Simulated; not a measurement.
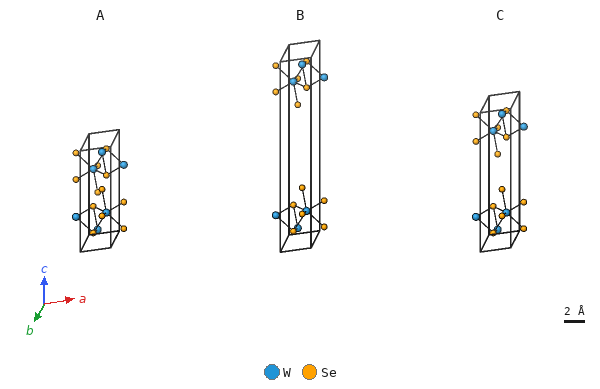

3 geometries from one relaxation of solid WSe$_{2}$ (built on the database structure type), in shuffled order. Style: ball-and-stick. Shown: the cell of the calculation, from a free direction.

Theory: DFT, PBE-D3(BJ), plane waves, PAW. (plane-wave cutoff 420 eV; k-point mesh 12 × 12 × 2; occupations fermi dirac; smearing width 0.02 eV; no spin polarisation; cell and atoms relaxed; force threshold 0.005 eV/Å)

**Order the frames from highest to lowest energy.**

B, C, A. They are steps 0, 19, 37, at +69.4 meV per atom, +54.3 meV per atom relative to the last. The largest moves relative to the cell, 2.19 Å, are those of Se atoms. Largest moves by element: Se 2.19 Å, W 1.39 Å. The drawn cell changes as follows: a = b 3.318 → 3.279 Å (−1.2 %), c 24.069 → 12.793 Å (−46.8 %); the volume changes by −48.1 %. The space group (tolerance 0.01 Å) goes from P-3m1 (No. 164) to P6_3/mmc (No. 194). Over 32 accepted moves (37 points after the start) the energy falls by 69.4 meV per atom. The largest force component goes from 0.26 to 0.0009 eV/Å. Pressure: −0.57 GPa at the start and −0.01 GPa at the end. The line search rejected the trial steps at points 1, 4, 14, 32 of the run, counted from 0. The SCF was repeated once at an unchanged geometry on a basis and grid sized afresh for the cell, which shifted the energy by 0.7 meV per atom at most. The run took 3.4 min on 4 threads of Arm Neoverse V2, with other jobs on the host, peak memory 0.85 GiB.
